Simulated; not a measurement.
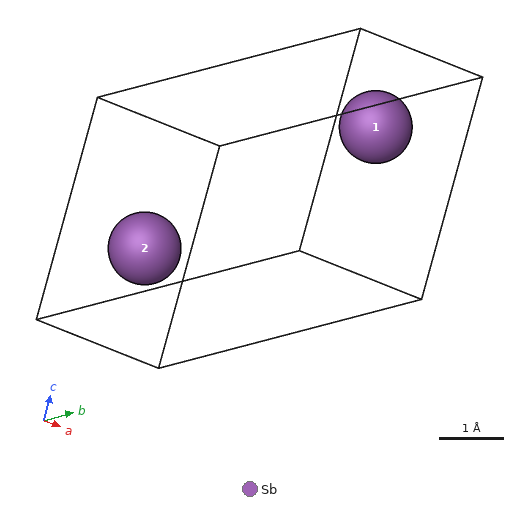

The input geometry (ball-and-stick view of the reduced cell, seen slightly off an axis; atoms are numbered from 1 in the order of the input). An atom can appear more than once, as a periodic image. Near neighbours in the periodic cell (some may lie outside the picture): Sb has 6 Sb at 2.99 to 3.24 Å.

**Single-point calculation, with input and output: Sb**

- system: Sb (P-1, 2 atoms in the cell)
- method: DFT PBEsol, scalar-relativistic, plane waves, PAW, no spin polarisation

The structure derives from an entry of the Crystallography Open Database. It belongs to a series of runs on one base structure; here: atom 1 (Sb) moved by (-0.150, +0.300) A along [1 1 0] and z. Figures and captions count atoms from 1; the log counts them from 0 in places.

## The input
```yaml
crystal:
  lattice:
    - [2.150600332, 1.2416496806, 3.744]
    - [-2.150600332, 1.2416496806, 3.744]
    - [0.0, -2.4832993611, 3.744]
  atoms:
    - { symbol: Sb, position: [0.2214525276, 0.2707717877, 0.2888238898] }
    - { symbol: Sb, position: [0.76636, 0.76636, 0.76636] }
basis:
  ecutwfc: 420
kpoints:
  mp_grid: { grid: [12, 12, 12] }
hamiltonian:
  xc: pbesol
scf:
  occupations: { method: gaussian, width: 0.15 }
output:
  forces: true
  stress: true
  eigenvalues: true
  write_density: true
  write_potential: true
  elf: true
  volumetric_format: npy
```

Launched with:
```bash
dft run input.yaml --threads 1 --pin off --max-ram 2560MiB --backend cpu --events-out ev --progress --plain --runs-dir out
```

## What the program printed
```
Engine: dft, aarch64-unknown-linux-gnu
Pseudopotentials: kind: paw
Pseudopotential: Sb, paw, valence charge 15, recommended cutoff 420 eV (normal), Sb.paw
Functional definition: PBEsol
  exchange = pbesol_x
  correlation = pbesol_c
Crystal: 2 atoms, lattice volume = 59.985 Å³
Basis set: ecut = 420 eV, 1171 PW (Γ), exchange–correlation on 64×64×64 points (8 copies of the dense FFT grid, shifted against one another)
Bands: 19, of which v1, the nominal top of the filled ones, is band 15 counted from 1 (14 counted from 0)
Symmetry: 2 space group operations
Space group: P-1 (ITA 2), of the structure as read, at distance tolerance 3.9e-5 Å
k-points: 868 of 1728
Non-local potential: Sb, projectors of the file, l = 0: 2, l = 1: 2, l = 2: 2, l = 3: 2
PAW form: soft (Blöchl's): semilocal exchange-correlation on the pseudo side does not see the compensation charge
PAW frozen core: Sb, regenerated for the run's functional, and the local potential with it (the file was generated under x = pbe(κ = 0.804, μ = 0.2195149727645171), c = pbe(β = 0.06672455060314922))
PAW one-centre angular grid: Sb, 590 points (default); XC on 64 Gauss nodes
Initial density: superposition of atomic densities (neutral atoms: chi_scale 0, normalization atom), corrected by the library's trained network
Initial wavefunctions: pseudopotential atomic-orbital guess
Functional: x = pbesol(κ = 0.804, μ = 0.12345679012345678), c = pbesol(β = 0.046)
SCF iter   1: F=—  HF=-12816.115825 eV  |F-HF|=—  |Δ(HF+E_count)|=         —  Δρ=2.28e-3  dr2=2.07e-3  ethr=1.77e-3  ⟨swp⟩=5.8  Hψ=81212  notcnv=0
preconditioner: auto → Kerker (q_TF=auto, 2.431 Å⁻¹)  [metal: Δε(μ)=0.006 eV  Ē_g=8.560 eV  σ=0.150 eV  W_gap=0.02  n_scr=14 (ndim 8)  ℏωp=15.2 eV  f_vac=0.001  D(μ)=0.81/eV (n_scr^D=0)]
SCF iter   2: F=—  HF=-12816.113347 eV  |F-HF|=—  |Δ(HF+E_count)|=   2.48e-3  Δρ=1.58e-3  dr2=9.51e-4  ethr=6.90e-6  ⟨swp⟩=2.6  Hψ=37056  notcnv=0
SCF iter   3: F=—  HF=-12816.113200 eV  |F-HF|=—  |Δ(HF+E_count)|=   1.47e-4  Δρ=8.77e-4  dr2=2.26e-4  ethr=3.17e-6  ⟨swp⟩=2.0  Hψ=29558  notcnv=0
SCF iter   4: F=—  HF=-12816.113019 eV  |F-HF|=—  |Δ(HF+E_count)|=   1.81e-4  Δρ=2.85e-4  dr2=2.95e-5  ethr=7.53e-7  ⟨swp⟩=2.0  Hψ=29415  notcnv=0
SCF iter   5: F=—  HF=-12816.113005 eV  |F-HF|=—  |Δ(HF+E_count)|=   1.41e-5  Δρ=4.63e-5  dr2=2.52e-6  ethr=9.85e-8  ⟨swp⟩=2.0  Hψ=29545  notcnv=0
SCF iter   6: F=—  HF=-12816.113005 eV  |F-HF|=—  |Δ(HF+E_count)|=   2.07e-8  Δρ=1.52e-5  dr2=2.13e-7  ethr=8.39e-9  ⟨swp⟩=2.4  Hψ=20913  notcnv=0
SCF iter   7: F=-12816.113005 eV  HF=-12816.113005 eV  |F-HF|=5.45e-8  |Δ(HF+E_count)|=   4.01e-8  Δρ=1.23e-5  dr2=5.18e-8  ethr=3.33e-10  ⟨swp⟩=8.6  Hψ=95442  notcnv=0
SCF 1 converged in 7 iterations: F = -12816.113005 eV  dr2 = 5.18e-8
  greatest PAW one-centre occupation: 0.996 electrons in one spin orbital (limit 2), on the Sb atom at site 1 (counted from 0), in its partial waves of l = 2
```

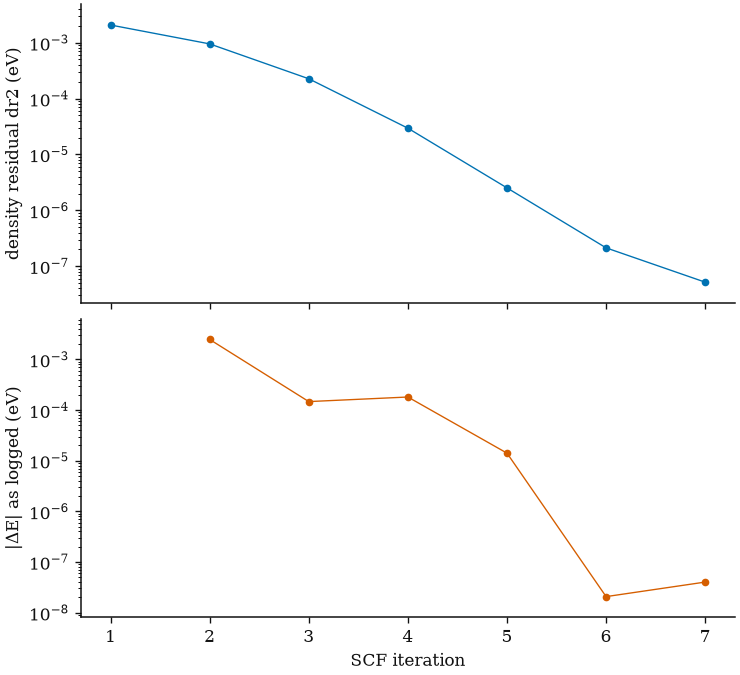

Convergence of the self-consistent field: density residual dr2 and size of the energy change against the SCF iteration. The residual falls at every step.

```
SCF converged after 7 iterations
Free energy (F): -12816.113005 eV
Harris-Foulkes:  -12816.113005 eV  (|F-HF|=5.45e-8)
Internal energy: -12816.103952 eV  (E = F + TS)
E sigma→0 (E₀):  -12816.108478 eV
Entropy (-TS):   -0.009053 eV (-4.527 meV/atom)
Fermi energy:    9.733479 eV
--- Per-component energies (eV) ---
  E_band       = -338.931923
  E_kinetic    = 413.981854
  E_local      = -3156.048834  (includes V_loc(G=0)·N_el)
  E_nonlocal   = 727.838556
  E_hartree    = 1427.809783
  E_xc         = -274.737737
  E_vxc        = -192.924526  (∫ρ·V_xc dr)
  E_paw        = -8998.899074  (= ΣΔE_a)
  E_vpaw       = -987.414367  (= ΣTr[D̂ρ^β])
  E_aug_tail   = -0.000004  (compensation charges beyond the density's cutoff)
  E_ewald      = -2956.712210
  E_core_change = 0.663714  (= ΣΔE_core)
  E_smearing   = -0.009053  (= −TS)
  E_closure    = -0.000000  (closes the sum)
  Σ components = -12816.113005   (vs F -12816.113005, Δ=0.00e0)
--- Forces (eV/Å), atoms counted from 1 ---
  atom   1  Sb    -0.13879614    -0.12311578    -0.14949037
  atom   2  Sb     0.13879614     0.12311578     0.14949037
  max |Σ_I F_I| component: 0.00e0 eV/Å
--- Stress (GPa, compression-positive) ---
       -1.257221       0.461323       0.173769
        0.461323      -1.141488       0.214759
        0.173769       0.214759      -3.600133
  P = ⅓ Tr σ = -1.9996 GPa (-19.996 kbar)
--- Band table (eV; the first three rows and the last of 868) ---
  k-point 0: bands = ["-19.3597", "-19.3537", "-19.2816", "-19.2708", "-19.2646", "-19.1824", "-19.1774", "-19.1753", "-19.1073", "-19.1036", "-2.6375", "5.1121", "7.6414", "8.3708", "8.4615", "12.7084", "12.8730", "13.1148", "14.2832"]
  k-point 1: bands = ["-19.3558", "-19.3498", "-19.2798", "-19.2692", "-19.2629", "-19.1839", "-19.1788", "-19.1767", "-19.1114", "-19.1077", "-2.5604", "4.7792", "7.6991", "8.4297", "8.5214", "12.4404", "12.5937", "12.8031", "14.3969"]
  k-point 2: bands = ["-19.3445", "-19.3383", "-19.2744", "-19.2647", "-19.2580", "-19.1884", "-19.1832", "-19.1808", "-19.1232", "-19.1195", "-2.3299", "3.9857", "7.7929", "8.4557", "8.7724", "11.8018", "11.8954", "12.1627", "14.5896"]
  k-point 867: bands = ["-19.2749", "-19.2498", "-19.2437", "-19.2378", "-19.2254", "-19.2210", "-19.2143", "-19.2121", "-19.2019", "-19.1930", "-0.3554", "0.0379", "8.9653", "9.2222", "9.7516", "10.0125", "10.2521", "10.5294", "17.8338"]
```

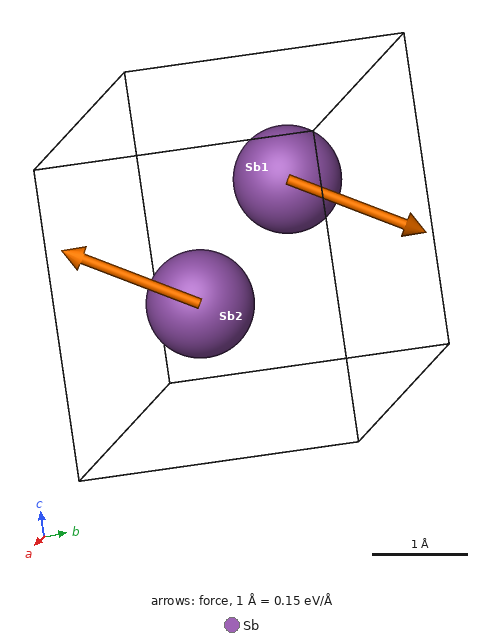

Forces on the atoms as orange arrows (ball-and-stick view of the reduced cell, seen slightly off an axis; atoms are numbered from 1 in the order of the input). The largest act on Sb1, Sb2 (0.24 eV/Å). The geometry is not a stationary point of this energy.

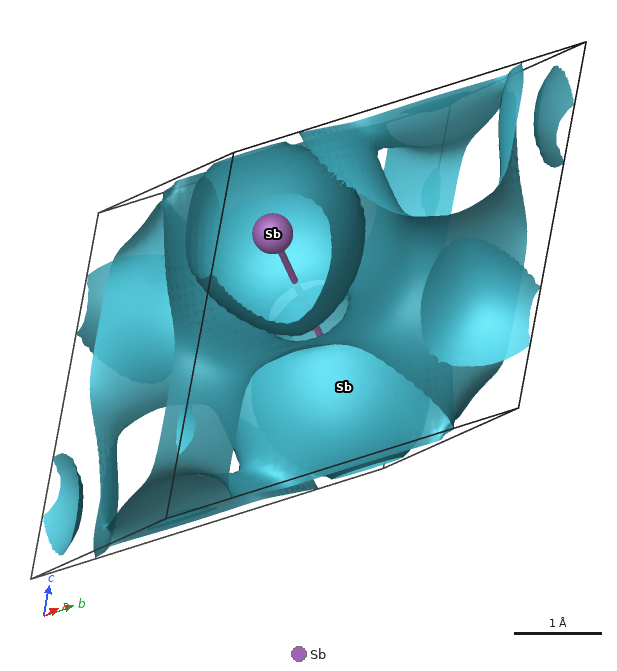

Isosurface of the electron localisation function at 0.4 (cyan), seen at an oblique angle. Core shells and regions of very low density are left out. Sticks mark near contacts. The outline is the cell set on symmetry axes. Values along some short contacts: Sb–Sb (2.99 Å): the ELF peaks at about 0.65 between the atoms. Sb–Sb (3.04 Å): the ELF peaks at about 0.60 between the atoms. The fields are those of the smooth PAW valence density.

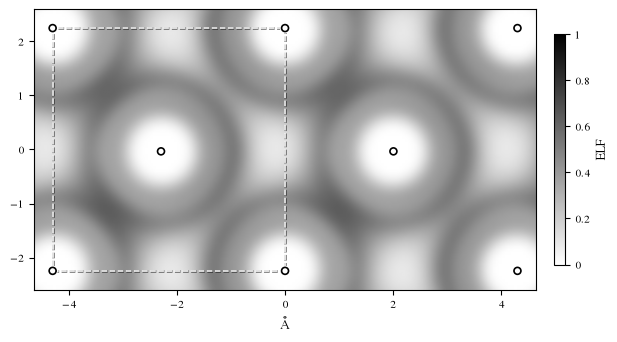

Electron localisation function on the (011) plane of the conventional cell. Circles mark the nuclei in the plane (Sb). The section cuts through Sb sites. Sb–Sb (2.99 Å): the ELF peaks at about 0.65 between the atoms. Sb–Sb (3.04 Å): the ELF peaks at about 0.60 between the atoms. Sb–Sb (3.19 Å): the ELF is about 0.45 at the midpoint (metallic bonding. Sb–Sb (3.24 Å): the ELF is about 0.40 at the midpoint (metallic bonding.

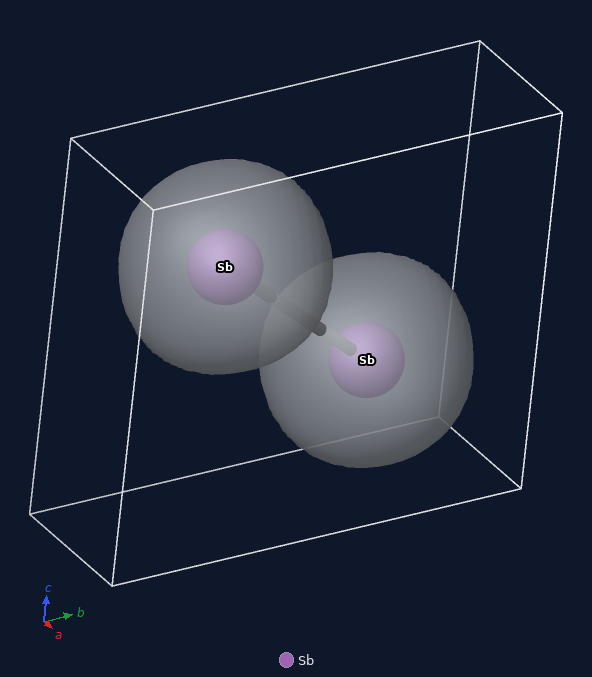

Isosurface of the valence charge density (pseudo) at 0.5 e/Å³ (grey), seen slightly off an axis. Sticks mark near contacts. The outline is the cell set on symmetry axes. At this value the density breaks into separate islands; it holds about 75 % of the electrons treated as valence (semicore included). It is pinched off along the Sb–Sb (2.99 Å), Sb–Sb (3.04 Å), Sb–Sb (3.18 Å) and Sb–Sb (3.24 Å) contacts. On the grid the lowest density along these lines, outside the cores, is 0.31 e/Å³ (Sb–Sb, 2.99 Å), 0.28 e/Å³ (Sb–Sb, 3.04 Å), 0.22 e/Å³ (Sb–Sb, 3.18 Å) and 0.2 e/Å³ (Sb–Sb, 3.24 Å).

## Results in brief

- outcome: converged
- space group (tolerance 0.01 Å): P-1 (2)
- electrons treated: 30
- free energy: −12816.1130 eV
- Fermi energy: 9.733 eV
- gap on the k-point mesh: none (metallic)
- pressure: −2.00 GPa
- largest force (length of the vector): 0.238 eV/Å
- hardware: 1 thread of Arm Neoverse V2, 24 GiB of memory available, shared host
- wall time: 55 s
- peak memory: 0.92 GiB
